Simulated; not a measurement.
# Single-point calculation, with input and output: Rh (part 1 of 2)

System: Rh (slab, 12 atoms in the cell).
Method: DFT PBE, scalar-relativistic, plane waves, PAW, no spin polarisation.

The structure derives from an entry of the Crystallography Open Database. It belongs to a series of runs on one base structure; here: the slab at its places in the relaxed adsorbed structure. Figures and captions count atoms from 1; the log counts them from 0 in places.

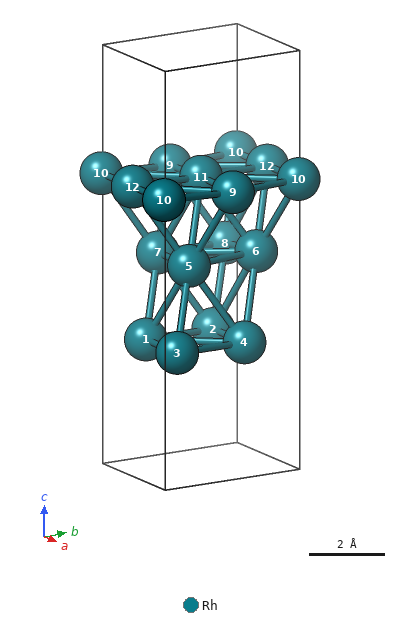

The structure (ball-and-stick view of the cell of the calculation, with the vacuum cut short, seen slightly off an axis; atoms are numbered from 1 in the order of the input). An atom can appear more than once, as a periodic image. Near neighbours in the periodic cell (some may lie outside the picture): Rh has 9 Rh at 2.61 to 2.75 Å; Rh has 12 Rh at 2.61 to 2.75 Å.

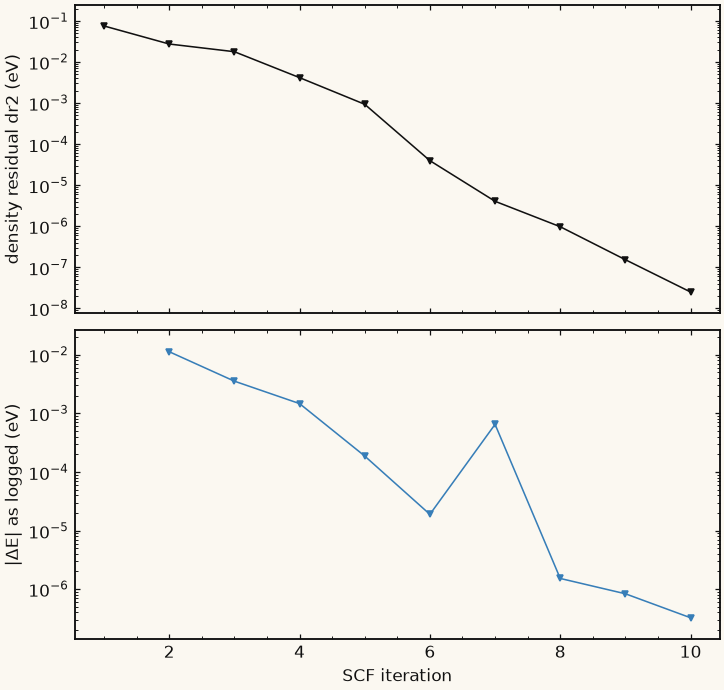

Convergence of the self-consistent field: density residual dr2 and size of the energy change against the SCF iteration. The residual falls at every step.

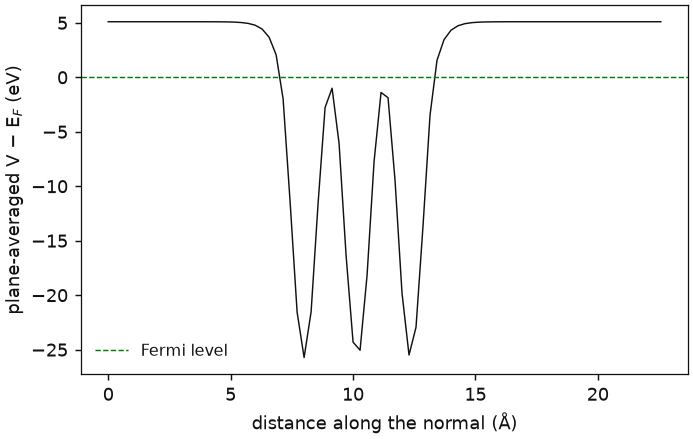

Plane average of the electrostatic potential energy of an electron across the cell, from the Fermi level. The vacuum level lies 5.10 eV above the Fermi level.

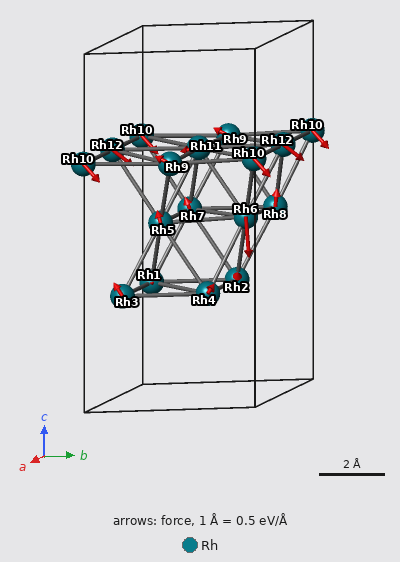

Forces on the atoms as red arrows (ball-and-stick view of the cell of the calculation, with the vacuum cut short, seen slightly off an axis; atoms are numbered from 1 in the order of the input). The largest act on Rh6 (0.66 eV/Å); Rh10, Rh12 (0.42 eV/Å); Rh11 (0.32 eV/Å); Rh8 (0.30 eV/Å), among others. The geometry is not a stationary point of this energy.

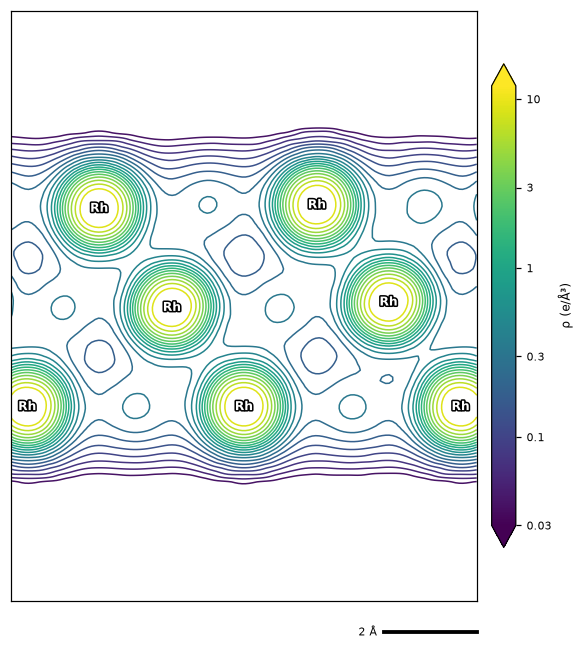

Valence charge density (pseudo) on the (110) plane of the calculation cell, a cut from vacuum to vacuum. Atoms in the plane: Rh. Rh–Rh (2.61 Å): ρ is about 0.42 e/Å³ halfway. Rh–Rh (2.65 Å): the density is about 0.4 e/Å³ at the midpoint. Rh–Rh (2.75 Å): ρ at the midpoint is about 0.34 e/Å³. The density dies away to nearly zero in the vacuum. The fields are those of the smooth PAW valence density.

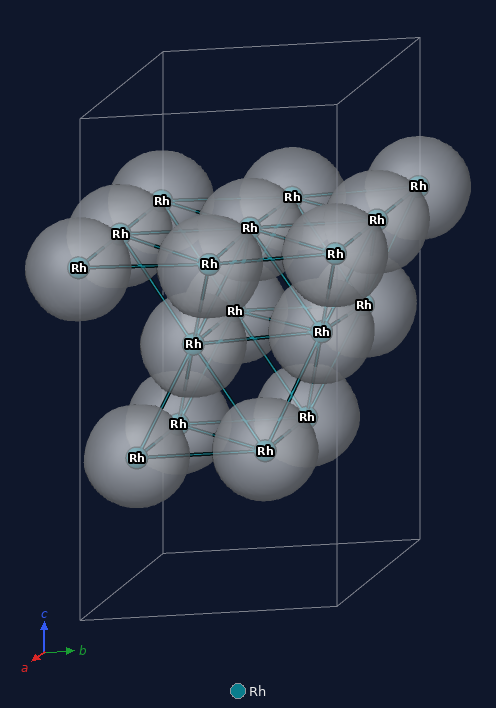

Isosurface of the valence electron density at 0.5 e/Å³ (grey), seen slightly off an axis. Sticks mark near contacts. At this value the density breaks into separate islands; it holds about 85 % of the electrons treated as valence (semicore included). It is pinched off along the Rh–Rh (2.61 Å), Rh–Rh (2.65 Å), Rh–Rh (2.70 Å) and Rh–Rh (2.75 Å) contacts. On the grid the lowest density along these lines, outside the cores, is 0.43 e/Å³ (Rh–Rh, 2.61 Å), 0.4 e/Å³ (Rh–Rh, 2.65 Å), 0.36 e/Å³ (Rh–Rh, 2.70 Å) and 0.34 e/Å³ (Rh–Rh, 2.75 Å).

These pictures come from the run below.

Input file
```yaml
crystal:
  lattice:
    - [5.4163401145, 0.0, 0.0]
    - [-2.7081700572, 4.6906881347, 0.0]
    - [0.0, 0.0, 22.8602231846]
  atoms:
    - { symbol: Rh, position: [0.3333333333, 0.1666666667, 0.3499528388] }
    - { symbol: Rh, position: [0.3333333333, 0.6666666667, 0.3499528388] }
    - { symbol: Rh, position: [0.8333333333, 0.1666666667, 0.3499528388] }
    - { symbol: Rh, position: [0.8333333333, 0.6666666667, 0.3499528388] }
    - { symbol: Rh, position: [0.6657039606, 0.3323623002, 0.4438412968] }
    - { symbol: Rh, position: [0.6659926699, 0.8319032196, 0.4489468035] }
    - { symbol: Rh, position: [0.1667176042, 0.3323505022, 0.4438358644] }
    - { symbol: Rh, position: [0.1671290976, 0.8341994734, 0.4430072026] }
    - { symbol: Rh, position: [0.001316019, 0.5025148943, 0.5376897373] }
    - { symbol: Rh, position: [-0.0033215975, -0.0072869479, 0.5410352128] }
    - { symbol: Rh, position: [0.4996930125, 0.4992754391, 0.5402773581] }
    - { symbol: Rh, position: [0.4961728155, -0.0072885991, 0.5410314979] }
basis:
  ecutwfc: 420
kpoints:
  mp_grid: { grid: [4, 4, 1] }
hamiltonian:
  xc: pbe
scf:
  occupations: { method: gaussian, width: 0.1 }
output:
  forces: true
  eigenvalues: true
  write_density: true
  volumetric_format: npy
efield:
  axis: 3
  dipole_correction: true
  ramp_width: 0.04
```

Run as:
```bash
dft run input.yaml --threads 4 --pin off --max-ram 10240MiB --backend cpu --events-out ev --progress --plain --runs-dir out
```

Output
```
Engine: dft, x86_64-unknown-linux-gnu
Pseudopotentials: kind: paw
Pseudopotential: Rh, paw, valence charge 17, recommended cutoff 420 eV (normal), Rh.paw
Functional definition: PBE
  parameter kappa = 0.804
  parameter beta = 0.06672455060314922
  exchange = pbe_x(kappa = kappa, mu = beta*pi^2/3)
  correlation = pbe_c(beta = beta)
Crystal: 12 atoms, lattice volume = 580.795 Å³
Basis set: ecut = 420 eV, 11267 PW (Γ), exchange–correlation on 80×80×320 points (8 copies of the dense FFT grid, shifted against one another)
Bands: 123, of which v1, the nominal top of the filled ones, is band 102 counted from 1 (101 counted from 0)
Symmetry: 1 space group operations
Space group: P1 (ITA 1), of the structure as read, at distance tolerance 8.3e-5 Å
k-points: 10 of 16 (time reversal used)
Non-local potential: Rh, projectors of the file, l = 0: 3, l = 1: 2, l = 2: 2, l = 3: 1
PAW form: soft (Blöchl's): semilocal exchange-correlation on the pseudo side does not see the compensation charge
PAW one-centre angular grid: Rh, 590 points (default); XC on 64 Gauss nodes
Initial density: superposition of atomic densities (neutral atoms: chi_scale 0, normalization atom), corrected by the library's trained network
Initial wavefunctions: pseudopotential atomic-orbital guess
Functional: x = pbe(κ = 0.804, μ = 0.2195149727645171), c = pbe(β = 0.06672455060314922)
```

The PBE single point behind this (12 atoms in its input) took 8.1 s of wall time on 4 threads of Intel Xeon 6975P-C (Granite Rapids), with a peak memory of 1.7 GiB. The host was shared with other jobs. The program was a development build.
